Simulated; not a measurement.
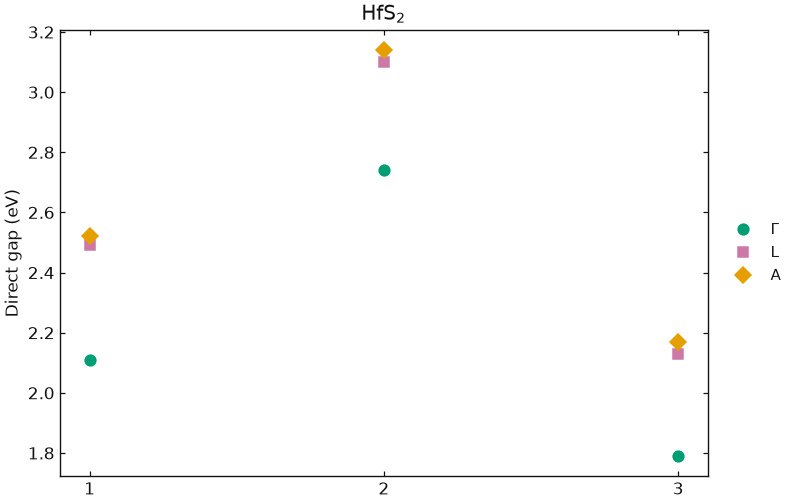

Direct gap at each named k point, by several methods on one cell of CdI2-type HfS₂, space group P-3m1 (No. 164), 3 atoms in the cell, relaxed with r2SCAN+rVV10, then under +3.22 % biaxial xy strain; a = 3.747 Å, c = 5.879 Å (hexagonal axes). All runs are without spin-orbit coupling and carry no moments. Points keep the names that they have in the unstrained cell. The names follow the standardised cell of this lattice; in reduced coordinates of the cell that was run, L is (0.5, 0, 0.5) and A is (0, 0, 0.5). The smallest gap is indirect or lies off these points.

Q: Which column is which method? They are PBE, r2SCAN and HSE06.

A: 1 is r2SCAN; 2 is HSE06; 3 is PBE.

```
method  program  Γ (eV)  L (eV)  A (eV)
   PBE  unnamed    1.79    2.13    2.17
r2SCAN  unnamed    2.11    2.49    2.52
 HSE06  unnamed    2.74    3.10    3.14
```

Q: Does HSE06 open these direct gaps by one amount over PBE?

A: The shifts are +0.95 eV at Γ, +0.97 eV at L and +0.97 eV at A, and at points that aren't plotted +1.03 eV (M), +1.20 eV (K) and +1.20 eV (H): over the named points that both runs hold, a spread of 0.25 eV on a mean of 1.05 eV, so one shift describes them only roughly.

Settings. PBE: built-in PAW set, 12×12×4 k mesh, 420 eV cutoff, Fermi-Dirac smearing of 0.02 eV. r2SCAN: built-in PAW set, 12×12×4 k mesh, 500 eV cutoff, fixed occupations. HSE06: built-in PAW set, 6×6×4 k mesh, 420 eV cutoff, fixed occupations.

Spin-orbit coupling is left out, which matters for Hf. LDA, GGA and most meta-GGA functionals understate gaps. r2SCAN and HSE06: the PAW data sets were made with another functional. HSE06: the k mesh is thin for exact exchange. Over all k points computed the smallest gap is 1.23 eV in PBE, 1.55 eV in r2SCAN and 2.09 eV in HSE06, from the valence top at a point off the named ones to the conduction bottom at L. The names follow the standardised cell of this lattice; in reduced coordinates of the cell that was run, M is (0.5, 0, 0), K is (0.333, 0.333, 0) and H is (0.333, 0.333, 0.5).

Wall times with 3 atoms in the input: PBE single point, 1.5 s; r2SCAN single point, 3.4 s; HSE06 single point, 50 s. They ran on 4 threads of Intel Xeon Platinum 8488C (Sapphire Rapids). Launch command: `dft run input.yaml --threads 4 --pin off --max-ram 5529MiB --backend cpu --events-out ev --progress --plain --runs-dir out`. This isn't a like-for-like benchmark. The hosts were shared, and the program was a development build.
